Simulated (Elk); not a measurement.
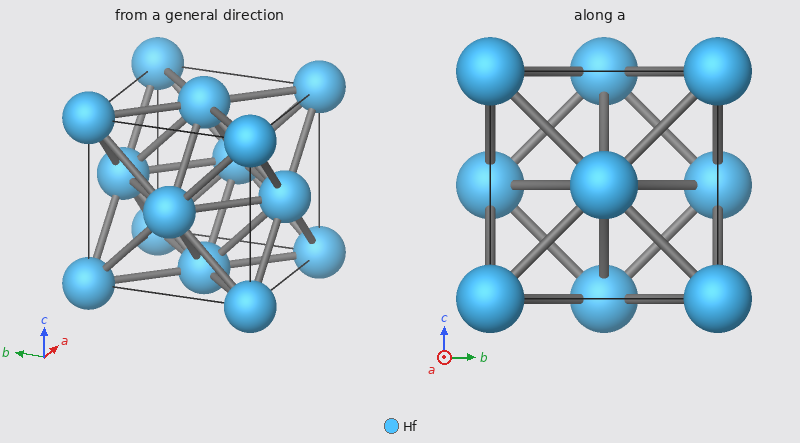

Ball-and-stick representation of a periodic structure, projected from a general direction and along the a axis. The parallelepiped is the conventional unit cell.

Size of the cell: a = 4.50 Å, b = 4.50 Å, c = 4.50 Å, α = 90.00°, β = 90.00°, γ = 90.00°.

Bond cut-offs: Hf–Hf up to 3.56 Å (cut-off distances).

Determine the atoms per cell.

Answer. 4 (hafnium), counting shared atoms by their share.

What kind of lattice is this?

Answer. Face-centred cubic.

What is the Hermann-Mauguin symbol of the space group?

Answer. Fm-3m (No. 225), with Hf on 4a.

Structure type?

Answer. Face-centred cubic (Cu type).

What extended units do the bonds make?

Answer. The bonds build a three-dimensional framework.

The initial geometry was a structure as deposited in the Crystallography Open Database. The cell was then strained or its atoms displaced on purpose. It was run through Elk as a DFT input.

Timing: the Elk run behind this took 22 s on one thread of Arm Neoverse V1. The command was `OMP_NUM_THREADS=1 elk`. The host was shared with other jobs.
